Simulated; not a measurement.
**Field-gradient calculation, with input and output: PC35 (charge +1) (part 1 of 2)**

- system: PC35 (defect cell, 36 atoms in the cell, total charge +1)
- method: DFT, PBE, plane waves, PAW, no spin polarisation

The structure derives from an entry of the Crystallography Open Database. Some settings of this run were made unusual or wrong on purpose.

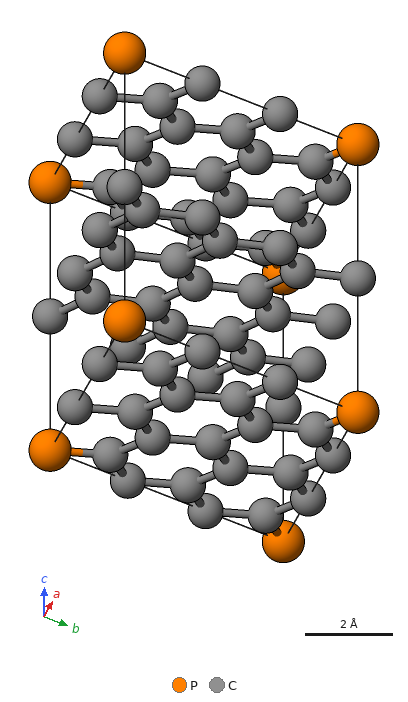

Fig. 1: The structure as given in the input (ball-and-stick view of the cell of the calculation, seen at an oblique angle). Near neighbours in the crystal (not all of them lie inside the picture): P has 3 C at 1.43 Å; C has 3 C at 1.43 Å; C has 2 C at 1.43 Å and 1 P at 1.43 Å.

Input
```yaml
crystal:
  lattice:
    - [7.41, 0.0, 0.0]
    - [-3.705, 6.4172482419, 0.0]
    - [0.0, 0.0, 6.79]
  atoms:
    - { symbol: P, position: [0.0, 0.0, 0.0] }
    - { symbol: C, position: [0.0, 0.3333333333, 0.0] }
    - { symbol: C, position: [0.0, 0.6666666667, 0.0] }
    - { symbol: C, position: [0.3333333333, 0.0, 0.0] }
    - { symbol: C, position: [0.3333333333, 0.3333333333, 0.0] }
    - { symbol: C, position: [0.3333333333, 0.6666666667, 0.0] }
    - { symbol: C, position: [0.6666666667, 0.0, 0.0] }
    - { symbol: C, position: [0.6666666667, 0.3333333333, 0.0] }
    - { symbol: C, position: [0.6666666667, 0.6666666667, 0.0] }
    - { symbol: C, position: [0.0, 0.0, 0.5] }
    - { symbol: C, position: [0.0, 0.3333333333, 0.5] }
    - { symbol: C, position: [0.0, 0.6666666667, 0.5] }
    - { symbol: C, position: [0.3333333333, 0.0, 0.5] }
    - { symbol: C, position: [0.3333333333, 0.3333333333, 0.5] }
    - { symbol: C, position: [0.3333333333, 0.6666666667, 0.5] }
    - { symbol: C, position: [0.6666666667, 0.0, 0.5] }
    - { symbol: C, position: [0.6666666667, 0.3333333333, 0.5] }
    - { symbol: C, position: [0.6666666667, 0.6666666667, 0.5] }
    - { symbol: C, position: [0.1111111111, 0.2222222222, 0.005] }
    - { symbol: C, position: [0.1111111111, 0.5555555556, 0.005] }
    - { symbol: C, position: [0.1111111111, 0.8888888889, 0.005] }
    - { symbol: C, position: [0.4444444444, 0.2222222222, 0.005] }
    - { symbol: C, position: [0.4444444444, 0.5555555556, 0.005] }
    - { symbol: C, position: [0.4444444444, 0.8888888889, 0.005] }
    - { symbol: C, position: [0.7777777778, 0.2222222222, 0.005] }
    - { symbol: C, position: [0.7777777778, 0.5555555556, 0.005] }
    - { symbol: C, position: [0.7777777778, 0.8888888889, 0.005] }
    - { symbol: C, position: [0.2222222222, 0.1111111111, 0.505] }
    - { symbol: C, position: [0.2222222222, 0.4444444444, 0.505] }
    - { symbol: C, position: [0.2222222222, 0.7777777778, 0.505] }
    - { symbol: C, position: [0.5555555556, 0.1111111111, 0.505] }
    - { symbol: C, position: [0.5555555556, 0.4444444444, 0.505] }
    - { symbol: C, position: [0.5555555556, 0.7777777778, 0.505] }
    - { symbol: C, position: [0.8888888889, 0.1111111111, 0.505] }
    - { symbol: C, position: [0.8888888889, 0.4444444444, 0.505] }
    - { symbol: C, position: [0.8888888889, 0.7777777778, 0.505] }
total_charge: 1
kpoints:
  mp_grid: { grid: [3, 3, 3] }
scf:
  occupations: { method: fermi_dirac, width: 0.01 }
  max_iter: 80
hamiltonian:
  xc: pbe
  pseudopotentials: { kind: paw }
output:
  forces: true
  stress: true
  populations: true
  efg: { contact_densities: true }
basis:
  ecutrho_ratio: 2
```

Machine: 1 thread of AMD EPYC (Zen 3), 200 GiB of memory available, shared host.

Command:
```bash
dft run input.yaml --threads 1 --pin off --max-ram 2560MiB --backend cpu --events-out ev --progress --plain --runs-dir out
```

The program's output
```
Warning: basis.ecutrho_ratio = 2 (ecutrho = 840 eV) is below the records' recommended 1680 eV
settings of this run that can trade accuracy for cost: basis.ecutrho_ratio < 4. Do not mix this run's numbers with those of runs without the same settings; the input reference describes each key
Engine: dft, x86_64-unknown-linux-gnu
Pseudopotentials: kind: paw
Pseudopotential: P, paw, valence charge 5, recommended cutoff 420 eV (normal), P.paw
Pseudopotential: C, paw, valence charge 4, recommended cutoff 420 eV (normal), C.paw
Functional definition: PBE
  parameter kappa = 0.804
  parameter beta = 0.06672455060314922
  exchange = pbe_x(kappa = kappa, mu = beta*pi^2/3)
  correlation = pbe_c(beta = beta)
Crystal: 36 atoms, lattice volume = 322.877 Å³
Basis set: ecut = 420 eV, 6299 PW (Γ), exchange–correlation on 96×96×80 points (8 copies of the dense FFT grid, shifted against one another)
Bands: 108, of which v1, the nominal top of the filled ones, is band 72 counted from 1 (71 counted from 0)
Symmetry: 6 space group operations
Space group: P3m1 (ITA 156), of the structure as read, at distance tolerance 6.9e-5 Å
k-points: 7 of 27 (time reversal used)
Non-local potential: P, projectors of the file, l = 0: 2, l = 1: 2, l = 2: 2
Non-local potential: C, projectors of the file, l = 0: 2, l = 1: 2, l = 2: 1
PAW form: soft (Blöchl's): semilocal exchange-correlation on the pseudo side does not see the compensation charge
PAW one-centre angular grid: P, 110 points (default); XC on 64 Gauss nodes
PAW one-centre angular grid: C, 110 points (default); XC on 64 Gauss nodes
Initial density: superposition of atomic densities (neutral atoms scaled as one to the charged cell's electrons: chi_scale 0, normalization atom), corrected by the library's trained network
Initial wavefunctions: pseudopotential atomic-orbital guess
Functional: x = pbe(κ = 0.804, μ = 0.2195149727645171), c = pbe(β = 0.06672455060314922)
SCF iter   1: F=—  HF=-9537.347022 eV  |F-HF|=—  |Δ(HF+E_count)|=         —  Δρ=8.97e-3  dr2=4.86e-1  ethr=1.77e-3  ⟨swp⟩=9.4  Hψ=4461  notcnv=0  defer=133
preconditioner: auto → Resta (q_TF=auto, 2.385 Å⁻¹)  ε∞=3.6  [insulator: Δε(μ)=0.276 eV  Ē_g=15.434 eV  σ=0.010 eV  W_gap=1.00  n_scr=70 (ndim 8)  ℏωp=24.8 eV  f_vac=0.004  D(μ)=0.00/eV (n_scr^D=0)  ε∞_Penn≈3.6]
SCF iter   2: F=—  HF=-9537.223940 eV  |F-HF|=—  |Δ(HF+E_count)|=   1.23e-1  Δρ=4.28e-3  dr2=8.20e-2  ethr=3.37e-4  ⟨swp⟩=3.0  Hψ=1100  notcnv=0  defer=207
SCF iter   3: F=—  HF=-9537.198368 eV  |F-HF|=—  |Δ(HF+E_count)|=   2.56e-2  Δρ=1.36e-3  dr2=9.40e-3  ethr=5.70e-5  ⟨swp⟩=3.0  Hψ=1087  notcnv=0  defer=207
SCF iter   4: F=—  HF=-9537.196681 eV  |F-HF|=—  |Δ(HF+E_count)|=   1.69e-3  Δρ=5.00e-4  dr2=8.28e-4  ethr=6.53e-6  ⟨swp⟩=2.3  Hψ=1067  notcnv=0  defer=207
SCF iter   5: F=—  HF=-9537.196858 eV  |F-HF|=—  |Δ(HF+E_count)|=   1.77e-4  Δρ=2.04e-4  dr2=1.52e-4  ethr=5.75e-7  ⟨swp⟩=2.0  Hψ=1035  notcnv=0  defer=207
SCF iter   6: F=—  HF=-9537.196895 eV  |F-HF|=—  |Δ(HF+E_count)|=   3.72e-5  Δρ=6.36e-5  dr2=1.13e-5  ethr=1.06e-7  ⟨swp⟩=2.0  Hψ=1057  notcnv=0  defer=207
SCF iter   7: F=—  HF=-9537.196832 eV  |F-HF|=—  |Δ(HF+E_count)|=   6.28e-5  Δρ=1.79e-5  dr2=7.12e-7  ethr=7.85e-9  ⟨swp⟩=2.6  Hψ=1152  notcnv=0  defer=207
SCF iter   8: F=—  HF=-9537.196834 eV  |F-HF|=—  |Δ(HF+E_count)|=   1.55e-6  Δρ=5.15e-6  dr2=1.13e-7  ethr=6.94e-11  ⟨swp⟩=21.6  Hψ=6912  notcnv=0
SCF iter   9: F=-9537.196834 eV  HF=-9537.196834 eV  |F-HF|=5.54e-9  |Δ(HF+E_count)|=   2.90e-8  Δρ=1.29e-6  dr2=4.75e-9  ethr=6.94e-11  ⟨swp⟩=4.1  Hψ=2244  notcnv=0
SCF 1 converged in 9 iterations: F = -9537.196834 eV  dr2 = 4.75e-9
  greatest PAW one-centre occupation: 0.845 electrons in one spin orbital (limit 2), on the P atom at site 0 (counted from 0), in its partial waves of l = 0
SCF converged after 9 iterations
Free energy (F): -9537.196834 eV
Harris-Foulkes:  -9537.196834 eV  (|F-HF|=5.54e-9)
Internal energy: -9537.196834 eV  (E = F + TS)
E sigma→0 (E₀):  -9537.196834 eV
Fermi energy:    7.004958 eV
--- Per-component energies (eV) ---
  E_band       = -300.561929
  E_kinetic    = 3266.811822
  E_local      = -5558.025734  (includes V_loc(G=0)·N_el)
  E_nonlocal   = 997.952876
  E_hartree    = 1689.830438
  E_xc         = -1740.650924
  E_vxc        = -2139.412002  (∫ρ·V_xc dr)
  E_paw        = -4048.603551  (= ΣΔE_a)
  E_vpaw       = -247.566436  (= ΣTr[D̂ρ^β])
  E_aug_tail   = 0.016944  (compensation charges beyond the density's cutoff)
  E_ewald      = -4144.528706
  E_smearing   = -0.000000  (= −TS)
  E_closure    = 0.000000  (closes the sum)
  E_deformation_potential = 14.013834  (in the stress; not in F)
  Σ components = -9537.196834   (vs F -9537.196834, Δ=0.00e0)
--- Forces (eV/Å), atoms counted from 1 ---
  atom   1  P      0.00000000    -0.00000000    -0.73335932
  atom   2  C     -0.61654225     0.61389790     0.55815465
  atom   3  C      0.22338005    -0.84089020     0.55815465
  atom   4  C      0.83992230     0.22699230     0.55815465
  atom   5  C      0.61654225     0.61389790     0.55815465
  atom   6  C      0.00000000    -0.00000000     0.56896611
  atom   7  C     -0.83992230     0.22699230     0.55815465
  atom   8  C      0.00000000    -0.00000000     0.56173072
  atom   9  C     -0.22338005    -0.84089020     0.55815465
  atom  10  C      0.00000000     0.00000000     0.57268761
  atom  11  C     -0.00706707     0.02661925     0.57399865
  atom  12  C      0.01951941    -0.01942988     0.57399865
  atom  13  C      0.02658648    -0.00718936     0.57399865
  atom  14  C      0.00706707     0.02661925     0.57399865
  atom  15  C      0.00000000     0.00000000     0.57451697
  atom  16  C     -0.02658648    -0.00718936     0.57399865
  atom  17  C      0.00000000     0.00000000     0.57389167
  atom  18  C     -0.01951941    -0.01942988     0.57399865
  atom  19  C      0.00000000    17.24691004    -0.10724545
  atom  20  C     -0.05832825    -0.03367583    -0.58344510
  atom  21  C     14.93626223    -8.62345502    -0.10724545
  atom  22  C      0.08177454     0.04721256    -0.56228135
  atom  23  C      0.05832825    -0.03367583    -0.58344510
  atom  24  C      0.00000000     0.06735166    -0.58344510
  atom  25  C     -0.08177454     0.04721256    -0.56228135
  atom  26  C      0.00000000    -0.09442511    -0.56228135
  atom  27  C    -14.93626223    -8.62345502    -0.10724545
  atom  28  C      0.07407686     0.04276830    -0.56995336
  atom  29  C      0.00000000     0.01875084    -0.57413378
  atom  30  C      0.01623870    -0.00937542    -0.57413378
  atom  31  C      0.00000000     0.02637534    -0.57346455
  atom  32  C      0.02284172    -0.01318767    -0.57346455
  atom  33  C     -0.01623870    -0.00937542    -0.57413378
  atom  34  C     -0.07407686     0.04276830    -0.56995336
  atom  35  C     -0.02284172    -0.01318767    -0.57346455
  atom  36  C      0.00000000    -0.08553659    -0.56995336
  max |Σ_I F_I| component: 2.17e-4 eV/Å
--- Stress (GPa, compression-positive) ---
       20.882154       0.000000       0.000000
        0.000000      20.882154      -0.000000
        0.000000      -0.000000       3.939876
  P = ⅓ Tr σ = 15.2347 GPa (152.347 kbar)
```

Cost: the run behind this (36 atoms in its input) needed 47 s (wall time) on one thread of AMD EPYC 7R43 (Zen 3). The machine was shared with other jobs. The program was a development build.
